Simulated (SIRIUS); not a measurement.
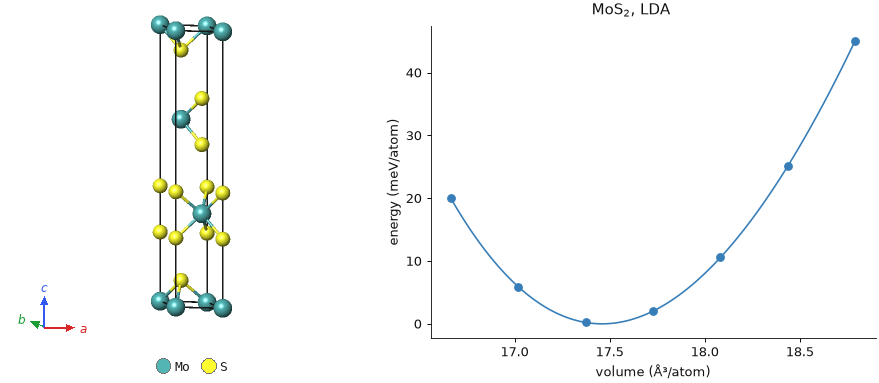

The figure shows the energy against volume for MoS₂, space group R3m (No. 160). The conventional cell is drawn beside the plot.

Starting cell:
```yaml
crystal:
  lattice:
    - [1.58000, 0.91221, 6.15000]
    - [-1.58000, 0.91221, 6.15000]
    - [0.00000, -1.82443, 6.15000]
  atoms:
    - { symbol: Mo, position: [0.00000, 0.00000, 0.00000] }
    - { symbol: S, position: [0.41700, 0.41700, 0.41700] }
    - { symbol: S, position: [0.25000, 0.25000, 0.25000] }
```

Calculation (SIRIUS 7.12.0): all-electron LAPW DFT, no spin polarisation; energies at scaled volumes of the given cell, shape and fractions fixed, counted from the fit's minimum, third-order Birch-Murnaghan fit. Level: LDA.

| setting | value |
| --- | --- |
| k mesh | 10×10×10 |
| occupations | Fermi–Dirac |
| smearing width | 0.05 eV |
| potentials | all electron FP LAPW |
| program settings | basis apw+lo standard, gk cutoff 3.86 1/bohr, pw cutoff 20 1/bohr |

Question: What equilibrium volume and bulk modulus follow from the curve?

Answer: A third-order Birch–Murnaghan fit gives V0 = 17.46 Å³/atom, B0 = 163 GPa and B′ = 4.4.

Note: the atomic fractions, and in a volume scan the shape, are frozen while scaling, which makes layered, chain and framework solids too stiff.

Run time: the LDA equation of state behind this (3 atoms in its input) took 35 min (wall time) on one thread of Arm Neoverse V1. The host was shared with other jobs, which can slow a run.
